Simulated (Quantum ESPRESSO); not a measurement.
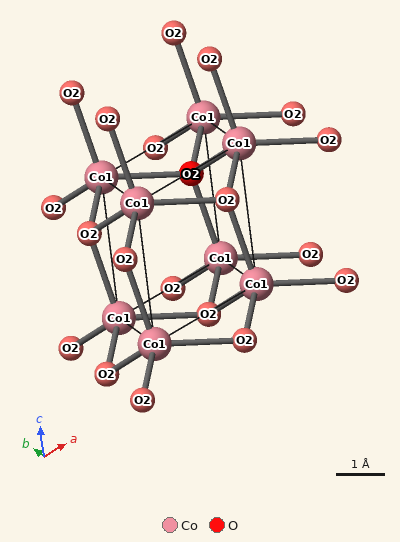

*The structure as given in the input (ball-and-stick view of the cell of the calculation, seen slightly off an axis; neighbours outside the cell are drawn fainter; atoms are numbered from 1 in the order of the input). An atom can appear more than once, as a periodic image.*

Near neighbours in the periodic cell (some may lie outside the picture): Co has 4 O at 1.91 to 1.96 Å; O has 4 Co at 1.91 to 1.96 Å.

**Run report: CoO, projected density-of-states run (part 1 of 2)**

- system: CoO (R3m, 2 atoms in the cell)
- method: Kohn-Sham DFT of a periodic cell, PBEsol, DFT+U, GBRV 1.5 PBEsol, no spin polarisation (Quantum ESPRESSO 7.5)

The structure derives from a Materials Project entry.

Input:
```
&CONTROL
  calculation = 'scf'
  prefix = 'pwscf'
  outdir = './tmp'
  pseudo_dir = './pseudo'
  tprnfor = .true.
  tstress = .true.
  disk_io = 'low'
/
&SYSTEM
  ibrav = 0
  celldm(1) = 8
  nat = 2
  ntyp = 2
  ecutwfc = 56
  ecutrho = 448
  nbnd = 21
  occupations = 'smearing'
  smearing = 'fd'
  degauss = 0.00367493
/
&ELECTRONS
  conv_thr = 4d-10
  electron_maxstep = 120
  mixing_beta = 0.3
/
ATOMIC_SPECIES
Co    58.9332 co_pbesol_v1.2.uspp.F.UPF
O     15.9990 o_pbesol_v1.2.uspp.F.UPF
CELL_PARAMETERS alat
  0.3784695865318   0.2185095176627   0.6062408861864
 -0.3784695865318   0.2185095176627   0.6062408861864
  0.0000000000000  -0.4370190353254   0.6062408861864
ATOMIC_POSITIONS crystal
Co     0.9989783200    0.9989783200    0.9989783200
O      0.7510210300    0.7510210300    0.7510210300
K_POINTS automatic
4 4 4 0 0 0
HUBBARD {ortho-atomic}
U Co-3d 5.3
```

File pp_density.in:
```
&INPUTPP
  prefix = 'pwscf'
  outdir = './tmp'
  filplot = 'density.dat'
  plot_num = 0
/
&PLOT
  nfile = 1
  filepp(1) = 'density.dat'
  iflag = 3
  output_format = 6
  fileout = 'density.cube'
/
```

File pp_potential.in:
```
&INPUTPP
  prefix = 'pwscf'
  outdir = './tmp'
  filplot = 'potential.dat'
  plot_num = 11
/
&PLOT
  nfile = 1
  filepp(1) = 'potential.dat'
  iflag = 3
  output_format = 6
  fileout = 'potential.cube'
/
```

File nscf.in:
```
&CONTROL
  calculation = 'nscf'
  prefix = 'pwscf'
  outdir = './tmp'
  pseudo_dir = './pseudo'
  disk_io = 'low'
/
&SYSTEM
  ibrav = 0
  celldm(1) = 8
  nat = 2
  ntyp = 2
  ecutwfc = 56
  ecutrho = 448
  nbnd = 21
  occupations = 'tetrahedra_opt'
/
&ELECTRONS
  conv_thr = 1d-08
  electron_maxstep = 120
  mixing_beta = 0.3
  startingwfc = 'random'
/
ATOMIC_SPECIES
Co    58.9332 co_pbesol_v1.2.uspp.F.UPF
O     15.9990 o_pbesol_v1.2.uspp.F.UPF
CELL_PARAMETERS alat
  0.3784695865318   0.2185095176627   0.6062408861864
 -0.3784695865318   0.2185095176627   0.6062408861864
  0.0000000000000  -0.4370190353254   0.6062408861864
ATOMIC_POSITIONS crystal
Co     0.9989783200    0.9989783200    0.9989783200
O      0.7510210300    0.7510210300    0.7510210300
K_POINTS automatic
6 6 6 0 0 0
HUBBARD {ortho-atomic}
U Co-3d 5.3
```

File projwfc.in:
```
&PROJWFC
  prefix = 'pwscf'
  outdir = './tmp'
  filpdos = 'p'
  Emin = -4
  Emax = 21
  DeltaE = 0.05
/
```

Machine: 2 threads of AMD EPYC (Zen 5), 16 GiB of memory available, shared host.

Launch command:
```bash
OMP_NUM_THREADS=1 mpirun -n 2 pw.x -nk 2 -in pw.in > pw.out
OMP_NUM_THREADS=1 mpirun -n 1 pp.x -in pp_density.in > pp_density.out
OMP_NUM_THREADS=1 mpirun -n 1 pp.x -in pp_potential.in > pp_potential.out
OMP_NUM_THREADS=1 mpirun -n 2 pw.x -nk 2 -in nscf.in > nscf.out
OMP_NUM_THREADS=1 mpirun -n 1 projwfc.x -in projwfc.in > projwfc.out
```

Output:
```
This program is part of the open-source Quantum ESPRESSO suite
     for quantum simulation of materials; please cite
         "P. Giannozzi et al., J. Phys.:Condens. Matter 21 395502 (2009);
         "P. Giannozzi et al., J. Phys.:Condens. Matter 29 465901 (2017);
         "P. Giannozzi et al., J. Chem. Phys. 152 154105 (2020);
          URL
     in publications or presentations arising from this work. More details at

     Message from routine setup:
     using ibrav=0 with symmetry is DISCOURAGED, use correct ibrav instead

     K-points division:     npool     =       2
     Subspace diagonalization in iterative solution of the eigenvalue problem:
     a serial algorithm will be used

     G-vector sticks info
     --------------------
     sticks:   dense  smooth     PW     G-vecs:    dense   smooth      PW
     Sum        1119     559    177                24669     8735    1555

     Using Slab Decomposition

     bravais-lattice index     =            0
     lattice parameter (alat)  =       8.0000  a.u.
     unit-cell volume          =     154.0167 (a.u.)^3
     number of atoms/cell      =            2
     number of atomic types    =            2
     number of electrons       =        23.00
     number of Kohn-Sham states=           21
     kinetic-energy cutoff     =      56.0000  Ry
     charge density cutoff     =     448.0000  Ry
     scf convergence threshold =      4.0E-10
     mixing beta               =       0.3000
     number of iterations used =            8  plain     mixing
     Exchange-correlation= SLA  PW   PSX  PSC
                           (   1   4  10   8   0   0   0)
     Hubbard projectors: ortho-atomic
     Hubbard parameters of DFT+U (Dudarev formulation) in eV:
     U(Co-3d) =  5.3000

     Internal variables: lda_plus_u =T, lda_plus_u_kind = 0

     Internal variables: orbital_resolved =F, hub_pot_fix =F, apply_U = F

     celldm(1)=   8.000000  celldm(2)=   0.000000  celldm(3)=   0.000000
     celldm(4)=   0.000000  celldm(5)=   0.000000  celldm(6)=   0.000000

     crystal axes: (cart. coord. in units of alat)
               a(1) = (   0.378470   0.218510   0.606241 )
               a(2) = (  -0.378470   0.218510   0.606241 )
               a(3) = (   0.000000  -0.437019   0.606241 )

     reciprocal axes: (cart. coord. in units 2 pi/alat)
               b(1) = (  1.321110  0.762743  0.549836 )
               b(2) = ( -1.321110  0.762743  0.549836 )
               b(3) = (  0.000000 -1.525487  0.549836 )

     PseudoPot. # 1 for Co read from file:
     co_pbesol_v1.2.uspp.F.UPF
     Pseudo is Ultrasoft + core correction, Zval = 17.0
     Generated by new atomic code, or converted to UPF format
     Using radial grid of  863 points,  6 beta functions with:
                l(1) =   0
                l(2) =   0
                l(3) =   1
                l(4) =   1
                l(5) =   2
                l(6) =   2
     Q(r) pseudized with  8 coefficients,  rinner =    1.200   1.200   1.200
                                                       1.200   1.200

     PseudoPot. # 2 for O  read from file:
     o_pbesol_v1.2.uspp.F.UPF
     Pseudo is Ultrasoft + core correction, Zval =  6.0
     Generated by new atomic code, or converted to UPF format
     Using radial grid of  737 points,  5 beta functions with:
                l(1) =   0
                l(2) =   0
                l(3) =   1
                l(4) =   1
                l(5) =   2
     Q(r) pseudized with  8 coefficients,  rinner =    0.900   0.900   0.900
                                                       0.900   0.900

     atomic species   valence    mass     pseudopotential
     Co               17.00    58.93320     Co( 1.00)
     O                 6.00    15.99900     O ( 1.00)

      6 Sym. Ops. (no inversion) found

   Cartesian axes

     site n.     atom                  positions (alat units)
         1        Co     tau(   1) = (   0.0000000   0.0000000   1.8168645  )
         2        O      tau(   2) = (   0.0000000   0.0000000   1.3658990  )

     number of k points=    13  Fermi-Dirac smearing, width (Ry)=  0.0037
                       cart. coord. in units 2pi/alat
        k(    1) = (   0.0000000   0.0000000   0.0000000), wk =   0.0312500
        k(    2) = (   0.0000000  -0.3813716   0.1374591), wk =   0.1875000
        k(    3) = (  -0.0000000   0.7627433  -0.2749182), wk =   0.0937500
        k(    4) = (  -0.3302775  -0.1906858   0.2749182), wk =   0.1875000
        k(    5) = (  -0.3302775   0.9534291  -0.1374591), wk =   0.3750000
        k(    6) = (  -0.3302775   0.5720575   0.0000000), wk =   0.1875000
        k(    7) = (   0.6605551   0.3813716  -0.5498364), wk =   0.0937500
        k(    8) = (   0.0000000   0.0000000   0.4123773), wk =   0.0625000
        k(    9) = (  -0.0000000   1.1441149   0.0000000), wk =   0.1875000
        k(   10) = (  -0.0000000   0.7627433   0.1374591), wk =   0.1875000
        k(   11) = (   0.9908326   0.5720575  -0.4123773), wk =   0.1875000
        k(   12) = (   0.9908326   0.1906858  -0.2749182), wk =   0.1875000
        k(   13) = (  -0.0000000   0.0000000  -0.8247547), wk =   0.0312500

     Dense  grid:    24669 G-vectors     FFT dimensions: (  45,  45,  45)

     Smooth grid:     8735 G-vectors     FFT dimensions: (  30,  30,  30)

     Check: negative core charge=   -0.000023

     Initial potential from superposition of free atoms

     starting charge      22.0000, renormalised to      23.0000

     STARTING HUBBARD OCCUPATIONS:

     =================== HUBBARD OCCUPATIONS ===================
     ------------------------ ATOM    1 ------------------------
     Tr[ns(  1)] =   7.00000
     eigenvalues:
       0.700  0.700  0.700  0.700  0.700
     eigenvectors (columns):
       1.000  0.000  0.000  0.000  0.000
       0.000  1.000  0.000  0.000  0.000
       0.000  0.000  1.000  0.000  0.000
       0.000  0.000  0.000  1.000  0.000
       0.000  0.000  0.000  0.000  1.000
     occupation matrix ns (before diag.):
       0.700  0.000  0.000  0.000  0.000
       0.000  0.700  0.000  0.000  0.000
       0.000  0.000  0.700  0.000  0.000
       0.000  0.000  0.000  0.700  0.000
       0.000  0.000  0.000  0.000  0.700

     Number of occupied Hubbard levels =    7.0000

     Atomic wfc used for Hubbard projectors are orthogonalized

     Starting wfcs are   17 randomized atomic wfcs +    4 random wfcs

     Self-consistent Calculation

     iteration #  1     ecut=    56.00 Ry     beta= 0.30
     Davidson diagonalization with overlap
     ethr =  1.00E-02,  avg # of iterations =  5.5

     =================== HUBBARD OCCUPATIONS ===================
     ------------------------ ATOM    1 ------------------------
     Tr[ns(  1)] =   5.36559
     eigenvalues:
       0.330  0.394  0.394  0.782  0.782
     eigenvectors (columns):
       1.000 -0.000  0.000 -0.000  0.000
       0.000  0.207 -0.548 -0.707 -0.397
       0.000  0.548  0.207 -0.397  0.707
      -0.000 -0.758 -0.287 -0.287  0.510
      -0.000 -0.287  0.758 -0.510 -0.287
     occupation matrix ns (before diag.):
       0.330  0.000  0.000  0.000  0.000
       0.000  0.649  0.000 -0.000  0.184
       0.000  0.000  0.649  0.184  0.000
       0.000 -0.000  0.184  0.527 -0.000
       0.000  0.184  0.000 -0.000  0.527

     Number of occupied Hubbard levels =    5.3656

     total energy              =    -327.73189560 Ry
     estimated scf accuracy    <       7.58695494 Ry

     iteration #  2     ecut=    56.00 Ry     beta= 0.30
     Davidson diagonalization with overlap
     ethr =  1.00E-02,  avg # of iterations =  2.1

     total energy              =    -329.06138512 Ry
     estimated scf accuracy    <       7.96361401 Ry

     iteration #  3     ecut=    56.00 Ry     beta= 0.30
     Davidson diagonalization with overlap
     ethr =  1.00E-02,  avg # of iterations =  1.7

     total energy              =    -330.06835434 Ry
     estimated scf accuracy    <       0.18342566 Ry

     iteration #  4     ecut=    56.00 Ry     beta= 0.30
     Davidson diagonalization with overlap
     ethr =  7.98E-04,  avg # of iterations =  1.0

     total energy              =    -330.10325110 Ry
     estimated scf accuracy    <       0.04975423 Ry

     iteration #  5     ecut=    56.00 Ry     beta= 0.30
     Davidson diagonalization with overlap
     ethr =  2.16E-04,  avg # of iterations =  1.0

     total energy              =    -330.10829179 Ry
     estimated scf accuracy    <       0.04313016 Ry

     iteration #  6     ecut=    56.00 Ry     beta= 0.30
     Davidson diagonalization with overlap
     ethr =  1.88E-04,  avg # of iterations =  1.1

     total energy              =    -330.10963443 Ry
     estimated scf accuracy    <       0.00697664 Ry

     iteration #  7     ecut=    56.00 Ry     beta= 0.30
     Davidson diagonalization with overlap
     ethr =  3.03E-05,  avg # of iterations =  1.5

     total energy              =    -330.09484275 Ry
     estimated scf accuracy    <       0.00545912 Ry

     iteration #  8     ecut=    56.00 Ry     beta= 0.30
     Davidson diagonalization with overlap
     ethr =  2.37E-05,  avg # of iterations =  1.2

     total energy              =    -330.10340247 Ry
     estimated scf accuracy    <       0.00163894 Ry

     iteration #  9     ecut=    56.00 Ry     beta= 0.30
     Davidson diagonalization with overlap
     ethr =  7.13E-06,  avg # of iterations =  1.6

     total energy              =    -330.10313796 Ry
     estimated scf accuracy    <       0.00060672 Ry

     iteration # 10     ecut=    56.00 Ry     beta= 0.30
     Davidson diagonalization with overlap
     ethr =  2.64E-06,  avg # of iterations =  2.7

     total energy              =    -330.10287799 Ry
     estimated scf accuracy    <       0.00022184 Ry

     iteration # 11     ecut=    56.00 Ry     beta= 0.30
     Davidson diagonalization with overlap
     ethr =  9.65E-07,  avg # of iterations =  2.0

     total energy              =    -330.10370084 Ry
     estimated scf accuracy    <       0.00064725 Ry

     iteration # 12     ecut=    56.00 Ry     beta= 0.30
     Davidson diagonalization with overlap
     ethr =  9.65E-07,  avg # of iterations =  1.0

     total energy              =    -330.10387469 Ry
     estimated scf accuracy    <       0.00003880 Ry

     iteration # 13     ecut=    56.00 Ry     beta= 0.30
     Davidson diagonalization with overlap
     ethr =  1.69E-07,  avg # of iterations =  1.0

     total energy              =    -330.10384952 Ry
     estimated scf accuracy    <       0.00004524 Ry

     iteration # 14     ecut=    56.00 Ry     beta= 0.30
     Davidson diagonalization with overlap
     ethr =  1.69E-07,  avg # of iterations =  1.0

     total energy              =    -330.10386496 Ry
     estimated scf accuracy    <       0.00000323 Ry

     iteration # 15     ecut=    56.00 Ry     beta= 0.30
     Davidson diagonalization with overlap
     ethr =  1.40E-08,  avg # of iterations =  1.0

     total energy              =    -330.10386344 Ry
     estimated scf accuracy    <       0.00000172 Ry

     iteration # 16     ecut=    56.00 Ry     beta= 0.30
     Davidson diagonalization with overlap
     ethr =  7.46E-09,  avg # of iterations =  1.0

     total energy              =    -330.10386464 Ry
     estimated scf accuracy    <       0.00000002 Ry

     iteration # 17     ecut=    56.00 Ry     beta= 0.30
     Davidson diagonalization with overlap
     ethr =  8.68E-11,  avg # of iterations =  1.9

     total energy              =    -330.10386467 Ry
     estimated scf accuracy    <          8.8E-10 Ry

     iteration # 18     ecut=    56.00 Ry     beta= 0.30
     Davidson diagonalization with overlap
     ethr =  3.84E-12,  avg # of iterations =  1.9

     End of self-consistent calculation
```

The Quantum ESPRESSO run behind this (2 atoms in its input) took 11 s of wall time on 2 MPI ranks of AMD EPYC 9R45 (Zen 5). The machine was shared with other jobs.
